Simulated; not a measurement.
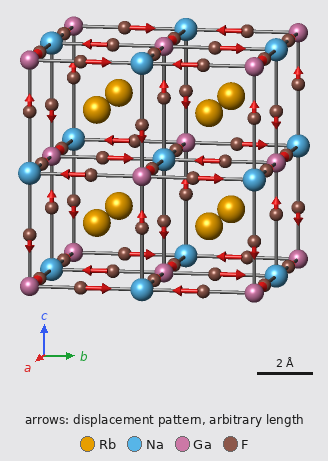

One vibrational mode of crystalline Rb2NaGaF6 at the zone centre. Displacements are drawn as red arrows; their common scale and sign are arbitrary. The picture is a ball-and-stick view of the conventional cell (4 times the calculation's cell), seen slightly off an axis. Lengths and directions refer to the drawn axes. Only the shorter bonds are drawn.

Theory: DFT PBEsol, scalar-relativistic, plane waves, PAW. Settings: plane-wave cutoff 420 eV; k-point mesh 6 × 6 × 6; occupations gaussian; smearing width 0.05 eV; no spin polarisation.

Frequencies are those without the non-analytic (LO–TO) term.

**Give the symmetry, activity and frequency of this mode.**

This is the E_g mode (doubly degenerate; one member of the set is drawn) at 353 cm⁻¹, optical level 8 of 10, counted from below, Raman-active by symmetry. The Rb and Na and Ga atoms stay at rest; atoms of one kind move against one another, with no net shift of their sublattice; it stretches the shortest F–Ga bonds (1.91 Å).

Time and hardware: the PBEsol phonon run behind this took 2.9 min of wall time on 2 threads of Intel Xeon at 2.5 GHz (Skylake/Cascade Lake), with a peak memory of 0.71 GiB. The host was shared, and the program was a development build.
